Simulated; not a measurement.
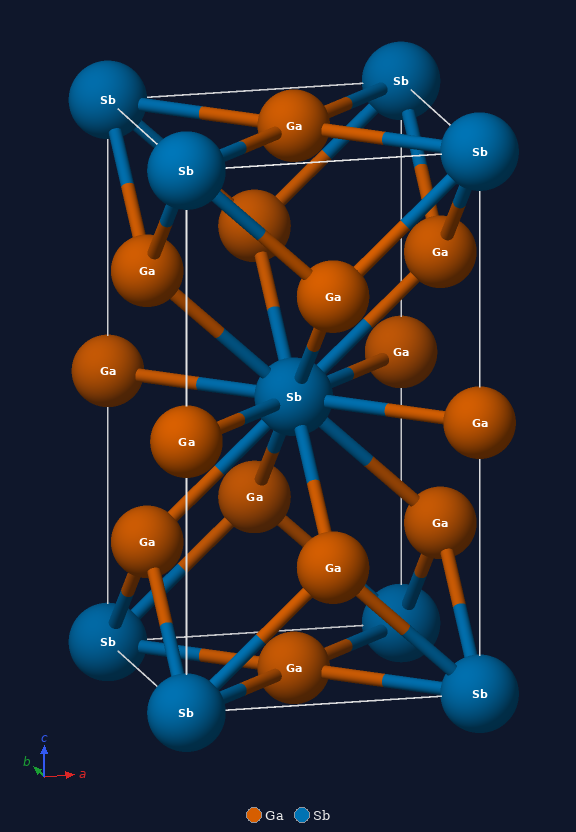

This ball-and-stick model is shown slightly off an axis. The conventional unit cell is outlined; an atom on or near a face, edge or corner is repeated at each equivalent position. Cell: a = 4.49 Å, b = 4.49 Å, c = 8.27 Å, α = 90.00°, β = 90.00°, γ = 90.00°.

The model was built from a structure listed in the Materials Project. Earlier steps of the study may have refined or changed the cell and positions. The program was used for an electronic-structure calculation on it.

Caption:

It has the composition Ga3Sb. The atoms follow space group I4/mmm (No. 139); the Bravais lattice is body-centred tetragonal. Atoms per cell: 8 (6 Ga, 2 Sb). The Ga atoms are each bonded to four Sb at about 3.1 to 3.2 Å. Each Sb atom is coordinated by twelve Ga in a cuboctahedral arrangement at about 3.1 to 3.2 Å. The bonds build a three-dimensional framework.

All computed values are from the program, DFT PBE+D3(BJ), scalar-relativistic, plane waves, PAW. Settings: 420 eV cutoff, k-points about 0.14 Å⁻¹ apart, Gaussian smearing of 0.1 eV, no spin polarisation.

Metal or not?

No gap: in this calculation bands cross the Fermi level.

Predict the Bader charges.

Ga +0.07 e; Sb -0.22 e.

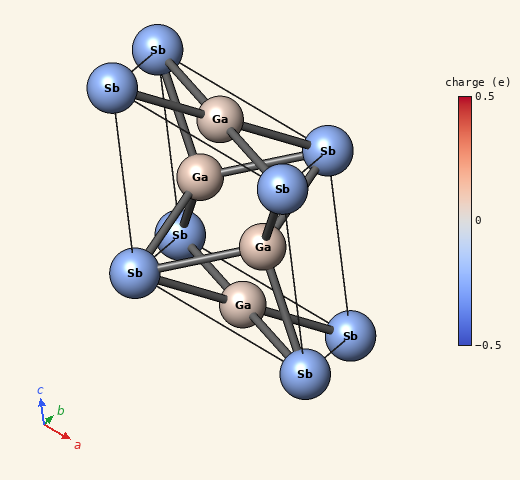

The atoms coloured by those charges. The run's cell of 4 atoms is drawn in a reduced setting, so axes and origin can differ from the first picture.

Is this an equilibrium geometry for the method given?

Yes. All forces vanish to within 0.01 eV/Å. The pressure is 0.0 GPa, close to zero.

Run time: a run of the PBE+D3(BJ) single point behind this (4 atoms in its input) took 83 s (wall time) on one thread of Intel Xeon 6975P-C (Granite Rapids), with a peak memory of 1.4 GiB. Command: `dft run input.yaml --threads 1 --pin off --max-ram 2560MiB --backend cpu --events-out ev --progress --plain --runs-dir out`. The host was shared, so the time is rough. The program was a development build.
